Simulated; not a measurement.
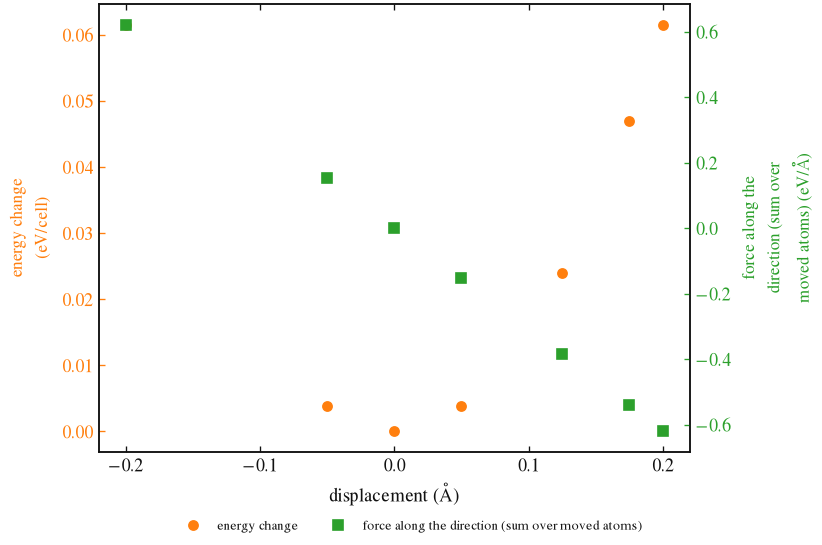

The plot gives the computed energy change and force along the direction (sum over moved atoms) against displacement for ScCu, space group Pm-3m (No. 221).

The given structure:
```
CELL_PARAMETERS angstrom
3.25600 0.00000 0.00000
0.00000 3.25600 0.00000
0.00000 0.00000 3.25600
ATOMIC_POSITIONS crystal
Sc 0.50000 0.50000 0.50000
Cu 0.00000 0.00000 0.00000
```

Calculation: all atoms of one element of a crystal moved along a line, all else fixed, by plane-wave density functional theory with PAW datasets, free energies less that of the undisturbed cell; scalar-relativistic. Level: PBEsol, no spin polarisation.

- wave cutoff: 420 eV
- k mesh: 14×14×14
- occupations: Gaussian
- smearing width: 0.15 eV
- k shift: (0, 0, 0) (mesh steps)
- start: as given
- moved element: Cu
- direction: (0, 0, 1) (Cartesian unit vector)

The points at displacement −0.15, −0.05, 0.1 and 0.2 follow from computed ones by symmetry.

The points at displacement −0.150 Å, −0.100 Å, 0.025 Å, 0.075 Å, 0.100 Å and 0.150 Å are left out of the plot. What values does the calculation give there?

```tsv
displacement (Å)	energy change (eV/cell)	force along the direction (sum over moved atoms) (eV/Å)
-0.150	0.0345	0.46
-0.100	0.0153	0.31
0.025	0.0010	-0.08
0.075	0.0086	-0.23
0.100	0.0153	-0.31
0.150	0.0345	-0.46
```

Note: reference crystal is not relaxed.

Timing: 9 of the runs behind this (PBEsol single point; inputs of 2 atoms) took 2.1 to 11 s of wall time each (median 7.4 s), on one thread of Intel Xeon 6975P-C (Granite Rapids). Launch command: `dft run input.yaml --threads 1 --pin off --max-ram 2560MiB --backend cpu --events-out ev --progress --plain --runs-dir out`. The hosts were shared, and the program was a development build.
